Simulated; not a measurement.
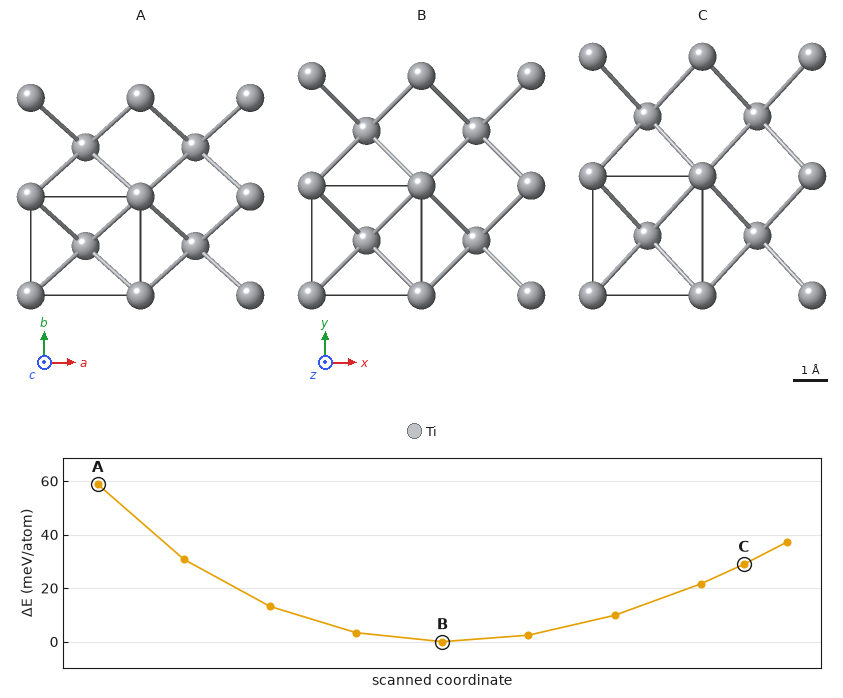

Frames of a one-coordinate scan of a crystal of Ti (Im-3m). x, y and z are the Cartesian axes of the input. The picture is a ball-and-stick view of the conventional cell (2 times the calculation's cell), repeated 2 × 2 × 3 with one cell outlined, seen along the c axis. Lengths and directions refer to the drawn axes.

These are results of an electronic-structure code, DFT r2SCAN, scalar-relativistic, plane waves, PAW, not measurements. (plane-wave cutoff 500 eV; k-point mesh 26 × 26 × 26; occupations gaussian; smearing width 0.15 eV; no spin polarisation). Energies (free energies at the smearing named) are counted from the relaxed crystal.

### What is being scanned?

The cell is strained along y alone, with the atoms kept at their fractional coordinates. In the frames the strain is −0.10 (A), 0.00 (B), 0.0875 (C). The lowest computed point lies at the strain 0.00 (0.0 meV/atom). At the ends of the scan the energy is 58.7 meV/atom (−0.10) and 37.2 meV/atom (0.10). The distortion takes the space group from Im-3m to I4/mmm. At the strain −0.10 the cell of the drawing goes b 3.252 → 2.927 Å.

Timing: 10 of the runs behind this (r2SCAN single point) needed 12 to 40 s of wall time each (median 30 s), on one thread of Arm Neoverse V1. Launch command: `dft run input.yaml --threads 1 --pin off --max-ram 2560MiB --backend cpu --events-out ev --progress --plain --runs-dir out`. The hosts were shared, and the program was a development build.
